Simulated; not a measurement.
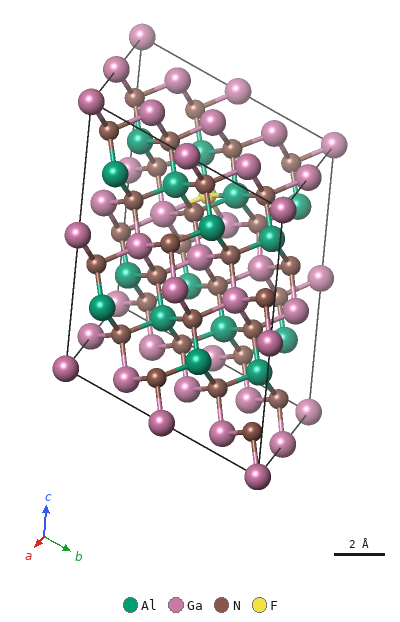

**Figure 1.** The input geometry (ball-and-stick view of the cell of the calculation, seen slightly off an axis). An atom can appear more than once, as a periodic image.

**Run report: Al₁₆Ga₁₆N₃₂F (charge −1), single-point calculation (part 1 of 3)**

The run: single-point calculation of Al₁₆Ga₁₆N₃₂F (defect cell, 65 atoms in the cell, total charge −1). Method and program: DFT PBE, scalar-relativistic, plane waves, PAW, spin-polarised.

The structure derives from a Materials Project entry.

Output:
```
Warning: at least one further symmetry operation maps every atom of the structure, as the run holds it, onto an atom to within 3.61e-5 (fractional), and is not used: no operation is sought that the atoms, as the run holds them, miss by more than 2.00e-5, twice crystal.symmetry.tolerance (1.0e-5). The run uses 1 unitary operations. The run imposes no operation that its atoms and lattice do not hold. Figures that only the operations left out would make equal are not made equal, and some can differ by far more than the structure misses those operations by: interpolated phonon frequencies and what the tetrahedron methods give by atom among them (crystal.symmetry.tolerance lists what is known). If the more symmetric structure is meant (of a frozen-density pass: in the run whose state it reads), write the positions to more decimals or symmetrise them. If the atoms are displaced on purpose, the operation is rightly left out
Engine: dft, aarch64-unknown-linux-gnu
Pseudopotentials: kind: paw
Pseudopotential: Al, paw, valence charge 3, recommended cutoff 420 eV (normal), Al.paw
Pseudopotential: Ga, paw, valence charge 13, recommended cutoff 420 eV (normal), Ga.paw
Pseudopotential: N, paw, valence charge 5, recommended cutoff 420 eV (normal), N.paw
Pseudopotential: F, paw, valence charge 7, recommended cutoff 420 eV (normal), F.paw
Functional definition: PBE
  parameter kappa = 0.804
  parameter beta = 0.06672455060314922
  exchange = pbe_x(kappa = kappa, mu = beta*pi^2/3)
  correlation = pbe_c(beta = beta)
Crystal: 65 atoms, lattice volume = 698.266 Å³
Basis set: ecut = 420 eV, 13609 PW (Γ), exchange–correlation on 120×120×150 points (8 copies of the dense FFT grid, shifted against one another)
Bands: 278, of which v1, the nominal top of the filled ones, is band 212 counted from 1 (211 counted from 0)
Symmetry: 1 space group operations
Space group: P1 (ITA 1), of the structure as read, at distance tolerance 8.9e-5 Å
Magnetic group: BNS 1.1 (UNI 1), of the structure as read, at distance tolerance 8.9e-5 Å
k-points: 8
Non-local potential: Al, projectors of the file, l = 0: 2, l = 1: 2, l = 2: 1
Non-local potential: Ga, projectors of the file, l = 0: 2, l = 1: 2, l = 2: 3, l = 3: 1
Non-local potential: N, projectors of the file, l = 0: 2, l = 1: 2, l = 2: 1
Non-local potential: F, projectors of the file, l = 0: 2, l = 1: 2, l = 2: 1
PAW form: soft (Blöchl's): semilocal exchange-correlation on the pseudo side does not see the compensation charge
PAW one-centre angular grid: Al, 110 points (default); XC on 64 Gauss nodes
PAW one-centre angular grid: Ga, 590 points (default); XC on 64 Gauss nodes
PAW one-centre angular grid: N, 110 points (default); XC on 64 Gauss nodes
PAW one-centre angular grid: F, 110 points (default); XC on 64 Gauss nodes
Initial density: superposition of atomic densities (chi_scale 0.1, normalization cell, long waves kept (reshape's long-wave potential 0.69 eV rms))
Starting moments: Σ|m| = 0.8 μB on 4 of 65 sites
Initial wavefunctions: pseudopotential atomic-orbital guess
Functional: x = pbe(κ = 0.804, μ = 0.2195149727645171), c = pbe(β = 0.06672455060314922)
SCF iter   1: F=—  HF=-82315.582578 eV  |F-HF|=—  |Δ(HF+E_count)|=         —  Δρ=9.68e-2 (↑9.47e-2 ↓9.68e-2)  dr2=3.97e2  dr2_m=1.94e-1  M=0.458 μB ∫|m|=0.524 μB  β_m=0.30  ethr=3.10e-3  ⟨swp⟩=5.4  Hψ=16299  notcnv=0  defer=436
preconditioner: auto → Kerker (q_TF=auto, 2.511 Å⁻¹)  [metal: Δε(μ)=0.012 eV  Ē_g=16.382 eV  σ=0.050 eV  W_gap=0.13  n_scr=186 (ndim 8)  ℏωp=28.9 eV  f_vac=0.000  D(μ)=13.72/eV (n_scr^D=68)]
spin=Collinear: Kerker preconditioning applied to the charge; magnetization (m = ρ↑ − ρ↓) channel mixes plain (no charge-response kernel on spin).
SCF iter   2: F=—  HF=-82282.743421 eV  |F-HF|=—  |Δ(HF+E_count)|=    3.28e1  Δρ=4.29e-2 (↑3.99e-2 ↓4.29e-2)  dr2=4.80e1  dr2_m=1.43e-1  M=0.000 μB ∫|m|=0.086 μB  β_m=0.30  ethr=3.10e-3  ⟨swp⟩=4.0  Hψ=13744  notcnv=0  defer=925
preconditioner: auto → Resta (q_TF=auto, 2.511 Å⁻¹)  ε∞=4.2  [insulator: Δε(μ)=2.678 eV  Ē_g=16.269 eV  σ=0.050 eV  W_gap=1.00  n_scr=186 (ndim 8)  ℏωp=28.9 eV  f_vac=0.000  D(μ)=0.00/eV (n_scr^D=0)  ε∞_Penn≈4.2]
spin=Collinear: Resta preconditioning applied to the charge; magnetization (m = ρ↑ − ρ↓) channel mixes plain (no charge-response kernel on spin).
SCF iter   3: F=—  HF=-82273.174831 eV  |F-HF|=—  |Δ(HF+E_count)|=    9.57e0  Δρ=2.40e-2 (↑2.26e-2 ↓2.40e-2)  dr2=1.65e1  dr2_m=7.31e-2  M=0.000 μB ∫|m|=0.069 μB  β_m=0.30  ethr=3.10e-3  ⟨swp⟩=2.0  Hψ=8628  notcnv=0  defer=940
SCF iter   4: F=—  HF=-82269.803896 eV  |F-HF|=—  |Δ(HF+E_count)|=    3.37e0  Δρ=1.32e-2 (↑1.32e-2 ↓1.23e-2)  dr2=4.31e0  dr2_m=3.77e-2  M=0.000 μB ∫|m|=0.054 μB  β_m=0.30  ethr=3.10e-3  ⟨swp⟩=2.0  Hψ=8622  notcnv=0  defer=946
SCF iter   5: F=—  HF=-82268.952319 eV  |F-HF|=—  |Δ(HF+E_count)|=   8.52e-1  Δρ=3.99e-3 (↑3.77e-3 ↓3.99e-3)  dr2=2.15e-1  dr2_m=2.00e-2  M=0.000 μB ∫|m|=0.040 μB  β_m=0.30  ethr=1.02e-3  ⟨swp⟩=3.1  Hψ=7096  notcnv=0  defer=946
SCF iter   6: F=—  HF=-82268.946712 eV  |F-HF|=—  |Δ(HF+E_count)|=   5.61e-3  Δρ=2.84e-3 (↑2.84e-3 ↓2.84e-3)  dr2=1.05e-1  dr2_m=1.02e-2  M=0.000 μB ∫|m|=0.031 μB  β_m=0.30  ethr=5.07e-5  ⟨swp⟩=2.2  Hψ=7684  notcnv=0  defer=940
SCF iter   7: F=—  HF=-82268.945927 eV  |F-HF|=—  |Δ(HF+E_count)|=   7.85e-4  Δρ=1.39e-3 (↑1.39e-3 ↓8.70e-4)  dr2=1.37e-2  dr2_m=5.35e-3  M=0.000 μB ∫|m|=0.024 μB  β_m=0.30  ethr=2.47e-5  ⟨swp⟩=2.1  Hψ=7009  notcnv=0  defer=940
Mixer restart at iter 7: flushing history
spin-set hold released at iteration 7 (site moments contracting): the magnetisation degrees of freedom join the quasi-Newton model from the next iteration; the mixer history was flushed
SCF iter   8: F=—  HF=-82268.944819 eV  |F-HF|=—  |Δ(HF+E_count)|=   1.11e-3  Δρ=8.70e-4 (↑8.70e-4 ↓6.71e-4)  dr2=5.47e-3  dr2_m=2.81e-3  M=0.000 μB ∫|m|=0.019 μB  β_m=0.55  ethr=3.24e-6  ⟨swp⟩=2.0  Hψ=6894  notcnv=0  defer=940
SCF iter   9: F=—  HF=-82268.945740 eV  |F-HF|=—  |Δ(HF+E_count)|=   9.21e-4  Δρ=2.31e-4 (↑2.31e-4 ↓2.08e-4)  dr2=7.55e-4  dr2_m=1.65e-4  M=0.000 μB ∫|m|=0.007 μB  β_m=0.62  ethr=1.29e-6  ⟨swp⟩=2.0  Hψ=7602  notcnv=0  defer=940
SCF iter  10: F=—  HF=-82268.945958 eV  |F-HF|=—  |Δ(HF+E_count)|=   2.18e-4  Δρ=4.95e-5 (↑4.38e-5 ↓4.95e-5)  dr2=4.79e-5  dr2_m=5.00e-6  M=0.000 μB ∫|m|=0.002 μB  β_m=0.74  ethr=1.78e-7  ⟨swp⟩=2.0  Hψ=7810  notcnv=0  defer=940
SCF iter  11: F=—  HF=-82268.946170 eV  |F-HF|=—  |Δ(HF+E_count)|=   2.12e-4  Δρ=2.75e-5 (↑2.75e-5 ↓2.38e-5)  dr2=1.31e-5  dr2_m=4.74e-7  M=0.000 μB ∫|m|=0.000 μB  β_m=0.68  ethr=1.13e-8  ⟨swp⟩=2.0  Hψ=6900  notcnv=0  defer=940
SCF iter  12: F=—  HF=-82268.946169 eV  |F-HF|=—  |Δ(HF+E_count)|=   1.28e-6  Δρ=4.42e-6 (↑3.80e-6 ↓4.42e-6)  dr2=3.18e-7  dr2_m=2.22e-8  M=0.000 μB ∫|m|=0.000 μB  β_m=0.80  ethr=3.10e-9  ⟨swp⟩=2.0  Hψ=6900  notcnv=0  defer=940
SCF iter  13: F=—  HF=-82268.946169 eV  |F-HF|=—  |Δ(HF+E_count)|=   2.19e-7  Δρ=2.12e-6 (↑1.89e-6 ↓2.12e-6)  dr2=9.98e-8  dr2_m=2.86e-9  M=0.000 μB ∫|m|=0.000 μB  β_m=0.79  ethr=2.36e-11  ⟨swp⟩=17.1  Hψ=27475  notcnv=0
SCF iter  14: F=-82268.946169 eV  HF=-82268.946169 eV  |F-HF|=1.09e-9  |Δ(HF+E_count)|=   6.11e-9  Δρ=4.67e-7 (↑4.67e-7 ↓4.59e-7)  dr2=5.56e-9  dr2_m=3.25e-11  M=0.000 μB ∫|m|=0.000 μB  ethr=2.35e-11  ⟨swp⟩=3.1  Hψ=11313  notcnv=0
SCF 1 converged in 14 iterations: F = -82268.946169 eV  dr2 = 5.56e-9
  greatest PAW one-centre occupation: 0.997 electrons in one spin orbital (limit 2), on the Ga atom at site 18 (counted from 0), in its partial waves of l = 2
```

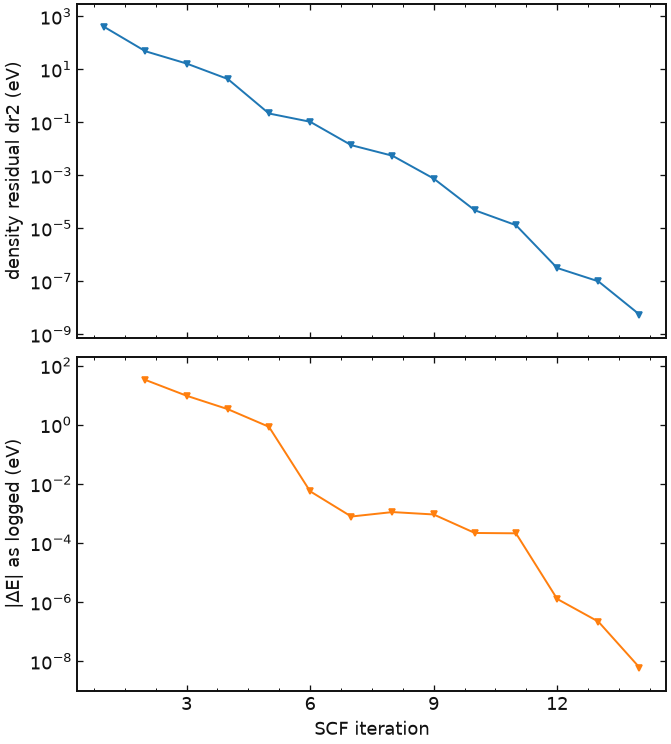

**Figure 2.** Convergence of the self-consistent field: density residual dr2 and size of the energy change against the SCF iteration. The residual falls at every step.

```
WARN: the starting moments were not kept: the SCF closed with an absolute magnetisation of 6.3e-6 μB, where they sum to 0.8 μB in size (4 sites). That is at most 0.1 of that sum. Measured as dr2_m measures the in/out step, that magnetisation stands 5.1e-12 eV from none, at or under the dr2_threshold of 1.0e-7 eV: it is no larger than a step whose dr2_m would equal this threshold. The system may hold no moment; this SCF shows only that its start led to no more than that. To try another start: raise the starting moments (crystal.atoms[].spin, magnetization.per_species, magnetization.initial_magnetization, or on a non-collinear deck that types none of these the spinor_matrix: blocks that start its atoms; where the total moment is fixed, keep their sum and leave initial_magnetization as it is; typed ones take the place of any that the run laid by itself, positive ones on a crystal's lanthanoids without a Hubbard term where scf.initial_density.shell_occupations: [] is typed) or, if the notice of its spin-set hold's release reads "site moments contracting" or "site moments show no strong build", lengthen the hold (scf.mixing.spin_hold: { on: { confirm: 4 } }). Each may lead to a state that holds a moment. A second SCF, from the converged charge density, with the starting moments and any scf.initial_density.shell_occupations laid on it anew, would have followed, and was not run: the deck does not ask for one (magnetization.retry_lost_moments is false, the default). To let it run, set magnetization.retry_lost_moments: true and run the deck again, where that key's refused combinations let it; where memory then withholds it, that run's warning says so.
SCF converged after 14 iterations
Magnetization: 0.0000 μB (212.0000 up, 212.0000 down)
Absolute magnetization: 0.0000 μB (∫|ρ↑−ρ↓|, with the PAW one-centre terms)
Spin contamination: 0.0000 ħ² per cell (⟨S²⟩ above its minimum at these occupations)
Per-site moments (μB) at R_I (Å): [(3.881458243400333e-8, 0.7678096325599334), (8.394661939785169e-10, 0.7755628039166045), (1.8854069256289945e-10, 0.7637777817198548), (-3.9274570410521785e-10, 0.7748234096965244), (3.0768195651690975e-10, 0.7637716325432385), (-5.882669461478988e-10, 0.774798207656989), (2.3454074903329814e-10, 0.7638004966004127), (-3.451164731461284e-10, 0.7748117695184353), (1.6404978843076873e-8, 0.7581109045641297), (9.425309494001455e-10, 0.7781970734003606), (1.6539940586576882e-8, 0.7581481440428739), (1.2631977609748233e-9, 0.7781911231747661), (8.629846748044753e-10, 0.775582588405907), (3.876512667594499e-8, 0.7678260786215061), (-5.183040662049867e-10, 0.7747809176654926), (7.600754889072314e-11, 0.7638099697360909), (-1.4661840952036375e-9, 0.8032601045699261), (2.1238153879544388e-9, 0.787992085885767), (2.3668298895266464e-8, 0.8002701318982351), (2.8306216215128735e-10, 0.7999278428088731), (2.020356970521817e-9, 0.7880079694808863), (4.1240007400860487e-10, 0.7999324144409289), (2.437005899193238e-9, 0.8006418772412477), (-1.3035036919294581e-9, 0.8032783842816716), (2.130816353153912e-9, 0.7880190670400219), (4.043045848340218e-10, 0.7999637536974896), (2.353899724964249e-8, 0.8002774198560423), (2.4980296259389763e-10, 0.7817766664860558), (2.291494321750108e-9, 0.8006447621760654), (4.836490120794516e-10, 0.799960056150255), (1.9982300271152337e-10, 0.7818164070848875), (2.0599479395962685e-9, 0.7879893714249678), (1.9009767260541744e-8, 0.779437671122352), (-8.229500849275496e-9, 0.7818380849743848), (-5.318231884979973e-9, 0.7748994844377425), (1.811465542967361e-8, 0.7794458686681779), (4.327684463898436e-8, 0.7784603633623732), (9.467571549585734e-9, 0.7841991012405664), (4.1433881373895944e-8, 0.7784523232813708), (1.966512946473895e-8, 0.7794449006516001), (4.5290442531977616e-9, 0.7807940423315074), (-1.3451800387878142e-6, 0.7678096325599334), (4.6151906891709884e-8, 0.7817766664860558), (2.0825885573638314e-8, 0.7792519235113206), (4.5291481831013425e-9, 0.7808049140800818), (1.898582785844404e-8, 0.7793978048507849), (1.187587338483353e-8, 0.7841950012772039), (-5.795245201657689e-9, 0.7748785141849682), (1.094833471741629e-7, 0.7637777817198548), (1.7923317861268245e-8, 0.7755628039166045), (3.541569325408921e-8, 0.7785881552320985), (3.519955765144839e-8, 0.778569153508568), (3.6735150122377917e-8, 0.7785785529239703), (1.101543152406647e-7, 0.7637716325432385), (1.1629942431992584e-8, 0.774798207656989), (1.6510591189035774e-8, 0.7756040827667344), (1.1039843410767012e-7, 0.7638004966004127), (1.0027727581124799e-8, 0.7748117695184353), (1.6249922637347395e-8, 0.775582588405907), (3.454675010413066e-8, 0.7785644845094044), (1.1451671553988702e-8, 0.7748234096965244), (1.0491249434004409e-8, 0.7747809176654926), (1.5429197332228185e-8, 0.7755903702228305), (1.101312125145712e-7, 0.7638099697360909), (-5.296275338860952e-7, 0.7581109045641297)]
Free energy (F): -82268.946169 eV
Harris-Foulkes:  -82268.946169 eV  (|F-HF|=1.09e-9)
Internal energy: -82268.946169 eV  (E = F + TS)
E sigma→0 (E₀):  -82268.946169 eV
Fermi energy:    10.009936 eV
--- Per-component energies (eV) ---
  E_band       = 64.556400
  E_kinetic    = 6746.689509
  E_local      = -40034.740891  (includes V_loc(G=0)·N_el)
  E_nonlocal   = 8558.457428
  E_hartree    = 18115.193290
  E_xc         = -3784.991285
  E_vxc        = -3995.875585  (∫ρ·V_xc dr)
  E_paw        = -43652.782526  (= ΣΔE_a)
  E_vpaw       = -7440.368897  (= ΣTr[D̂ρ^β])
  E_aug_tail   = 0.004051  (compensation charges beyond the density's cutoff)
  E_ewald      = -28216.775745
  E_smearing   = -0.000000  (= −TS)
  E_closure    = -0.000000  (closes the sum)
  E_deformation_potential = -17.769840  (in the stress; not in F)
  Σ components = -82268.946169   (vs F -82268.946169, Δ=0.00e0)
```

The run behind this (65 atoms in its input) took 3.1 min of wall time on 8 threads of Arm Neoverse V1, with a peak memory of 7.4 GiB. Launch command: `dft run input.yaml --threads 8 --pin off --max-ram 16384MiB --backend cpu --events-out ev --progress --plain --runs-dir out`. The host was shared with other jobs. The program was a development build.
